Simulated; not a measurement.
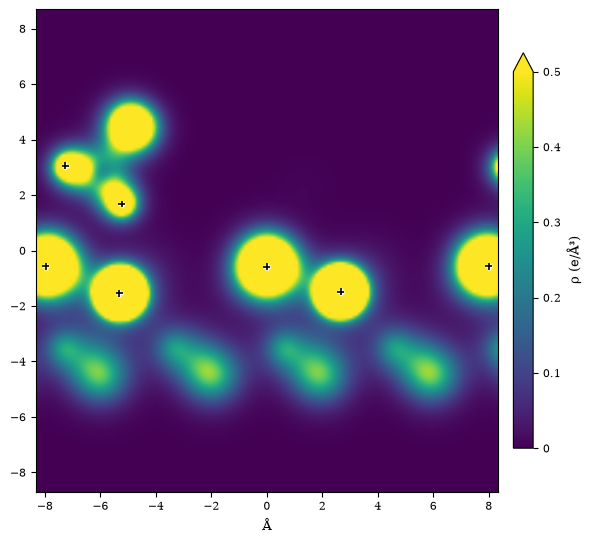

The valence charge density (pseudo) on a plane through atoms (crosses mark nuclei in the plane).

Method: DFT PBE+D3(BJ), scalar-relativistic, plane waves, PAW.

Candidates:
A. CdTe (slab), a = 9.22 Å, b = 9.22 Å, c = 26.00 Å, α = 90.00°, β = 90.00°, γ = 120.00°. 
B. Cd8SiTe8H2Cl2 (slab), a = 9.22 Å, b = 9.22 Å, c = 26.00 Å, α = 90.00°, β = 90.00°, γ = 120.00°. 

Q: Which system is this?

A: Candidate B: Cd8SiTe8H2Cl2 on the (110) plane of the calculation cell, a cut from vacuum to vacuum, which holds Te, Cd and H. Cd–Te (2.81 Å): ρ is about 0.35 e/Å³ halfway.

Time and hardware: of two timed runs behind this (PBE+D3(BJ) single point), the shorter took 28 s of wall time and the longer 32 s, on 4 threads of Arm Neoverse V2. Shared hosts; development build.
